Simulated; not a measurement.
## Geometry relaxation of Ir4O (part 2 of 2)

The same run, continued: Ir4O (slab, 5 atoms in the cell); DFT PBE, scalar-relativistic, plane waves, PAW, PAW set soft_1, no spin polarisation; cutoff 420 eV, 10×7×1 k-mesh, Gaussian smearing of 0.1 eV. The structure derives from an entry of the Crystallography Open Database. The input holds or restrains some coordinates.

Geometry of the input (Å; fractional positions):
```
2.7368  0.0000  0.0000
0.0000  3.8704  0.0000
0.0000  0.0000  19.4599
Ir 0.5000  0.5000  0.2056
Ir 0.0000  0.0000  0.2759
Ir 0.5000  0.5000  0.3454
Ir 0.0000  0.0000  0.4090
O  0.3333  0.0000  0.4869
```

```
WARN: The output density's exchange-correlation potential varies sharply where the density is thin. Do not read a vacuum level from v_tot or v_xc, or from such a field of the output density. On a cell that repeats whose density bears no net charge and no dipole along the vacuum's axis use v_es (v_loc + v_h of the components); under efield.dipole_correction with no amplitude use v_es + v_field, which holds any external_charges[].barrier, or the levels of the report's work_function block, which leave it out; under a non-zero efield.amplitude the vacuum is tilted and has no level; on a cell that repeats and bears such a dipole with no correction it is tilted too, and efield.dipole_correction with no amplitude gives each side of its ramp a level where efield: is served; in a cell that repeats whose density bears a net charge (total_charge, or a fill off its count) it is curved and has none; of a slab under crystal.periodic whose density bears no net charge use v_es, which has a level on each side, short of where the two are joined; of another it falls or rises all the way out and has none; of a slab beside external_charges read slab_vacuum_level instead, which it has where they leave it neutral. The grid or the basis barely resolves most such structure, and the values can differ between equally converged runs; as a rule a tighter scf.convergence.dr2_threshold does not remove it. Where the density itself ripples (under the LDA too) a higher basis.ecutwfc lessens it. The files hold the spikes' plane waves up to the density's cutoff. Files: v_tot_of_output_density and the like, and their columns of v_z.tsv (output.write_potential); v_xc_of_output_density and the like, and their columns of v_comp_z.tsv (output.write_potential_components). Measured: with its Gaussian average of σ = 0.25 Å subtracted twice, the exchange-correlation potential is over 0.1 eV at 10 of the grid points where the equally averaged density (valence and model cores) is under 1e-3 e/Å³, and 0.178 eV at the most among them, at an averaged density of 8.4e-4 e/Å³. The input density's (outcome.potential() and, of a run that writes arrays, v_tot and v_xc) is over 0.1 eV, so measured, at 88 points of its own thin density, 0.180 eV at the most. See output.write_potential in the manual, Limitations
SCF converged after 4 iterations
Free energy (F): -48309.617941 eV
Harris-Foulkes:  -48309.617941 eV  (|F-HF|=1.23e-8)
Internal energy: -48309.586675 eV  (E = F + TS)
E sigma→0 (E₀):  -48309.602308 eV
Entropy (-TS):   -0.031266 eV (-6.253 meV/atom)
Fermi energy:    3.173649 eV
Dipole field:    D = -0.090091 V/Å  (p = -0.102624 e·Å, saw-weighted, corrected)
Work function:   Φ+ = 6.8839 eV   Φ− = 5.1308 eV
Levels:          The Fermi level and band energies are counted from a zero that moves with the ramp; work functions are not
--- Per-component energies (eV) ---
  E_band       = -1881.710495
  E_kinetic    = 2317.459795
  E_local      = -77845.161820  (includes V_loc(G=0)·N_el)
  E_nonlocal   = 813.141324
  E_hartree    = 37554.429645
  E_xc         = -986.107456
  E_vxc        = -1109.170610  (∫ρ·V_xc dr)
  E_paw        = -37222.063040  (= ΣΔE_a)
  E_vpaw       = -1163.882965  (= ΣTr[D̂ρ^β])
  E_aug_tail   = 0.002187  (compensation charges beyond the density's cutoff)
  E_efield     = 0.004623  (sawtooth field / dipole correction)
  E_vefield    = -2.945856  (∫n·V_field dr)
  E_ewald      = 27058.708067
  E_smearing   = -0.031266  (= −TS)
  E_closure    = 0.000000  (closes the sum)
  Σ components = -48309.617941   (vs F -48309.617941, Δ=0.00e0)
--- Forces (eV/Å), atoms counted from 1 ---
  atom   1  Ir    -0.04014467    -0.00000000     0.87823351
  atom   2  Ir    -0.11054245     0.00000000    -1.50179592
  atom   3  Ir     0.36309822     0.00000000    -0.92631178
  atom   4  Ir    -1.01914172    -0.00000000     1.54973950
  atom   5  O      0.80672944     0.00000000     0.00014923
  max |Σ_I F_I| component: 1.45e-5 eV/Å
--- Band table (eV; the first three rows and the last of 24) ---
  k-point 0: bands = ["-90.3505", "-89.5922", "-89.5319", "-88.6829", "-47.7061", "-46.9229", "-46.8547", "-46.5051", "-46.3819", "-46.2886", "-46.2462", "-46.2091", "-46.1245", "-45.4326", "-45.4277", "-45.3932", "-15.7901", "-6.4750", "-4.2979", "-3.6645", "-3.4354", "-2.5734", "-2.1512", "-1.9125", "-0.9569", "-0.8454", "-0.5220", "-0.4153", "-0.2178", "0.1565", "1.0585", "1.2586", "1.4455", "1.5234", "1.9283", "2.3582", "2.5999", "3.2093", "3.3179", "3.6252", "3.7859", "4.4459", "6.6528", "7.6553", "8.2835"]
  k-point 1: bands = ["-90.3503", "-89.5911", "-89.5331", "-88.6829", "-47.7103", "-46.9112", "-46.8510", "-46.5290", "-46.3824", "-46.2850", "-46.2308", "-46.2122", "-46.1296", "-45.4349", "-45.4254", "-45.3942", "-15.7840", "-6.2359", "-4.2616", "-3.7569", "-3.3680", "-2.6732", "-2.1625", "-1.9130", "-0.8401", "-0.8049", "-0.4770", "-0.2135", "-0.0353", "0.3286", "0.7112", "1.0020", "1.2457", "1.7761", "2.2370", "2.3385", "2.5653", "3.0135", "3.3666", "3.5710", "3.9328", "4.2813", "6.3703", "6.6955", "8.4639"]
  k-point 2: bands = ["-90.3499", "-89.5883", "-89.5361", "-88.6831", "-47.7195", "-46.8861", "-46.8444", "-46.5501", "-46.4143", "-46.2760", "-46.2339", "-46.1806", "-46.1422", "-45.4382", "-45.4221", "-45.3966", "-15.7702", "-5.5897", "-4.2578", "-3.9376", "-3.1719", "-2.7888", "-2.1484", "-1.8403", "-0.9524", "-0.7365", "-0.3399", "0.0897", "0.2685", "0.4819", "0.6269", "0.9309", "1.2286", "1.5573", "2.2202", "2.3337", "2.8945", "2.9209", "3.0516", "3.7209", "4.0148", "4.1621", "4.8634", "6.2632", "7.4516"]
  k-point 23: bands = ["-90.3299", "-89.5656", "-89.5196", "-88.6637", "-47.7636", "-47.1659", "-46.9159", "-46.6335", "-46.5553", "-46.3128", "-46.2947", "-46.2697", "-46.2649", "-45.7389", "-45.4103", "-45.4014", "-15.3938", "-4.1980", "-3.7338", "-3.1253", "-2.5895", "-2.4328", "-2.0181", "-1.5774", "-1.3688", "-0.8006", "-0.5422", "-0.4206", "0.2913", "0.4787", "0.9020", "0.9363", "1.9484", "2.3512", "2.7326", "3.3415", "3.6820", "4.0348", "4.1689", "4.5198", "5.1605", "6.7308", "9.1583", "9.5261", "10.1773"]
--- Relaxed structure (3 steps of the walk, 3 accepted, 0 SCFs on fresh bases) ---
  F+E_penalty+E_count = -48309.61794120 eV   max|allowed force component| = 1.492e-4 eV/Å
  atoms:
    - { symbol: Ir, position: [0.5, 0.49999999999999994, 0.205550444] }
    - { symbol: Ir, position: [0.0, 0.0, 0.2758682253] }
    - { symbol: Ir, position: [0.5, 0.49999999999999994, 0.3454282602] }
    - { symbol: Ir, position: [0.0, 0.0, 0.4090424736] }
    - { symbol: O, position: [0.3333333333, 0.0, 0.48722137009913125] }
```

Trajectory as extended XYZ (Å, eV, eV/Å), 3 frames, from step=1 to step=3:
```
5
Lattice="2.7368 0.0000 0.0000 0.0000 3.8704 0.0000 0.0000 0.0000 19.4599" Properties=species:S:1:pos:R:3:forces:R:3 step=1 energy=-48309.61715
Ir    1.3684    1.9352    4.0000   -0.0405   0.0000   0.8769
Ir    0.0000    0.0000    5.3684   -0.1134   0.0000  -1.5073
Ir    1.3684    1.9352    6.7220    0.3666   0.0000  -0.9345
Ir    0.0000    0.0000    7.9599   -1.1075   0.0000   1.3417
O     0.9123    0.0000    9.4742    0.8946   0.0000   0.2228
5
Lattice="2.7368 0.0000 0.0000 0.0000 3.8704 0.0000 0.0000 0.0000 19.4599" Properties=species:S:1:pos:R:3:forces:R:3 step=2 energy=-48309.61792
Ir    1.3684    1.9352    4.0000   -0.0402   0.0000   0.8779
Ir    0.0000    0.0000    5.3684   -0.1110   0.0000  -1.5030
Ir    1.3684    1.9352    6.7220    0.3637   0.0000  -0.9273
Ir    0.0000    0.0000    7.9599   -1.0349   0.0000   1.5126
O     0.9123    0.0000    9.4800    0.8223   0.0000   0.0398
5
Lattice="2.7368 0.0000 0.0000 0.0000 3.8704 0.0000 0.0000 0.0000 19.4599" Properties=species:S:1:pos:R:3:forces:R:3 step=3 energy=-48309.61794
Ir    1.3684    1.9352    4.0000   -0.0401   0.0000   0.8782
Ir    0.0000    0.0000    5.3684   -0.1105   0.0000  -1.5018
Ir    1.3684    1.9352    6.7220    0.3631   0.0000  -0.9263
Ir    0.0000    0.0000    7.9599   -1.0191   0.0000   1.5497
O     0.9123    0.0000    9.4813    0.8067   0.0000   0.0001
```

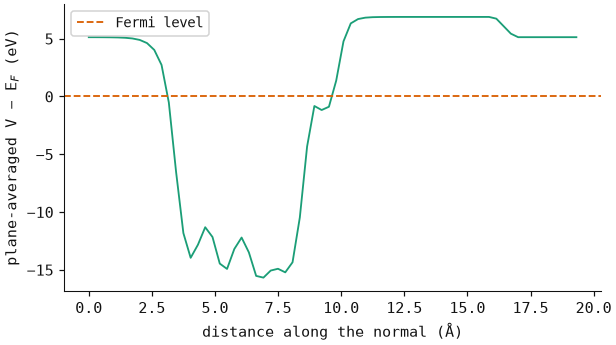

Figure 1. Plane average of the electrostatic potential energy of an electron across the cell, from the Fermi level. The vacuum level lies 6.88 eV above the Fermi level on the upper side and 5.13 eV on the lower.

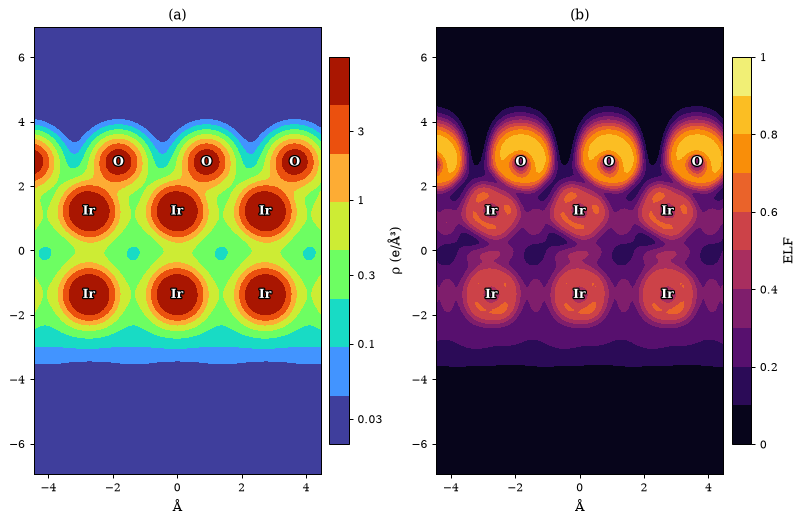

Figure 2. (a) valence charge density (pseudo); (b) ELF on the (010) plane of the calculation cell, a cut from vacuum to vacuum. Ir–O (1.77 Å): the density is about 1.7 e/Å³ at the midpoint; the ELF is about 0.35 at the midpoint. Ir–Ir (2.59 Å): ρ is about 0.59 e/Å³ halfway; the ELF is about 0.40 at the midpoint; no localised pair between them. Ir–Ir (2.74 Å): ρ is about 0.42 e/Å³ halfway; the ELF is about 0.35 at the midpoint; no shared electron pair. The density dies away to nearly zero in the vacuum. The strong features right at Ir lie inside the PAW spheres (semicore, d or f shells) and say nothing about bonding. The plotted fields are those of the smooth pseudo-waves, so they aren't physical inside the PAW spheres.

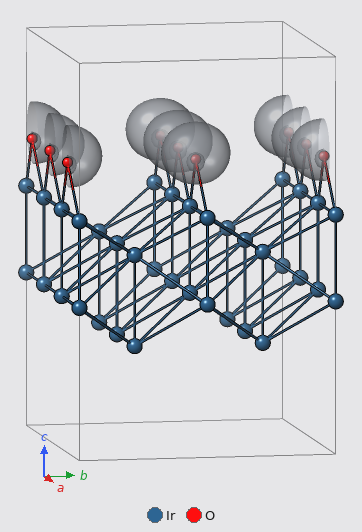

Figure 3. Isosurface of the electron localisation function at 0.6 (grey), seen slightly off an axis. Only the valence region is drawn (cores and ρ < 0.01 e/Å³ removed). Sticks mark near contacts. Along the contacts the grid gives the following. Ir–O (1.77 Å): the ELF is about 0.35 at the midpoint. Ir–Ir (2.59 Å): the ELF is about 0.40 at the midpoint (no localised pair between them).

Timing: a run of the PBE relaxation behind this (5 atoms in its input) took 32 s of wall time on 2 threads of Arm Neoverse V2, with a peak memory of 0.51 GiB. Launch command: `dft run input.yaml --threads 2 --pin off --max-ram 6144MiB --backend cpu --events-out ev --progress --plain --runs-dir out`. The host was shared with other jobs. The program was a development build.
